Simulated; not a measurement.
Input of the run:

```
crystal:
  lattice:
    - [7.9972835124, 0.0, 0.0]
    - [0.0, 5.6549334027, 0.0]
    - [0.0, 0.0, 23.9979626343]
  atoms:
    - { symbol: Zn, position: [0.25, 0.5, 0.3333616325] }
    - { symbol: Zn, position: [0.75, 0.5, 0.3333616325] }
    - { symbol: Se, position: [0.5, 0.25, 0.3333616325] }
    - { symbol: Se, position: [0.0, 0.25, 0.3333616325] }
    - { symbol: Zn, position: [0.5, 0.0, 0.4166737414] }
    - { symbol: Zn, position: [0.0, 0.0, 0.4166737414] }
    - { symbol: Se, position: [0.75, 0.75, 0.4166737414] }
    - { symbol: Se, position: [0.25, 0.75, 0.4166737414] }
    - { symbol: Zn, position: [0.75, 0.5049888937, 0.5041629806] }
    - { symbol: Zn, position: [0.25, 0.5049888937, 0.5041629806] }
    - { symbol: Se, position: [0.0, 0.2536586362, 0.5002516495] }
    - { symbol: Se, position: [0.5, 0.2536586362, 0.5002516495] }
    - { symbol: Zn, position: [0.0, -0.0679506512, 0.5648731416] }
    - { symbol: Zn, position: [0.5, -0.0679506512, 0.5648731416] }
    - { symbol: Se, position: [0.25, 0.7281469321, 0.591350742] }
    - { symbol: Se, position: [0.75, 0.7281469321, 0.591350742] }
    - { symbol: S, position: [0.25, -0.0679506512, 0.7230285868] }
    - { symbol: C, position: [0.0829611444, -0.2272980321, 0.7230285868] }
    - { symbol: S, position: [-0.0840945963, -0.3866528434, 0.7230285868] }
basis:
  ecutwfc: 420
kpoints:
  mp_grid: { grid: [2, 3, 1] }
hamiltonian:
  xc: pbe
  dispersion: d3bj
scf:
  occupations: { method: gaussian, width: 0.05 }
output:
  forces: true
  eigenvalues: true
relax:
  adjacent_minimum: "off"
  f_tol: 0.04
  max_steps: 100
  constraints: [{ sites: [0, 1, 2, 3, 4, 5, 6, 7] }]
efield:
  axis: 3
  dipole_correction: true
  ramp_width: 0.04
```

Run as:
```bash
dft run input.yaml --threads 4 --pin off --max-ram 10240MiB --backend cpu --events-out ev --progress --plain --runs-dir out
```

What does the potential across the slab give for the band edges against vacuum?

From the vacuum level at the right face the ionisation potential is 4.93 eV and the electron affinity 3.51 eV; at the left face they are 5.20 and 3.78 eV. The slab's gap, their difference before rounding, is 1.42 eV. The vacuum levels differ by 0.27 eV, so the slab carries a dipole along its normal. Atoms held fixed in the relaxation can make the faces differ, or add to their difference. The outermost atoms are 9.9 Å apart, which leaves 14.1 Å of vacuum in a cell 24.0 Å high.

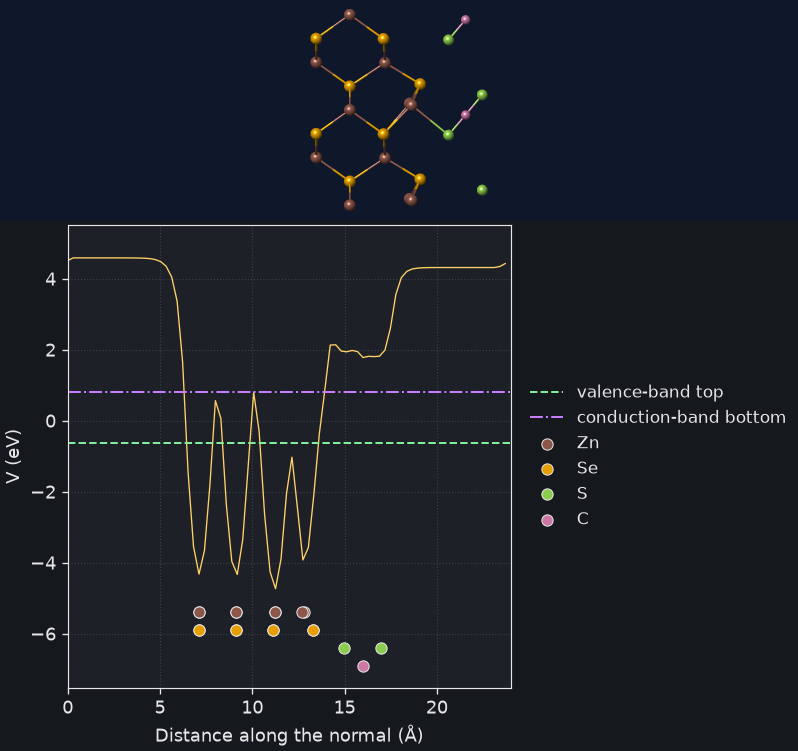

Plane-averaged electrostatic potential energy of an electron across the slab; circles at the bottom mark the heights of the atoms (positions after relaxation). The structure is drawn too.

Run time: the PBE+D3(BJ) relaxation behind this (19 atoms in its input) took 9.9 min on 4 threads of Arm Neoverse V2, with a peak memory of 2.5 GiB. The host was shared, so the time is rough. The program was a development build.
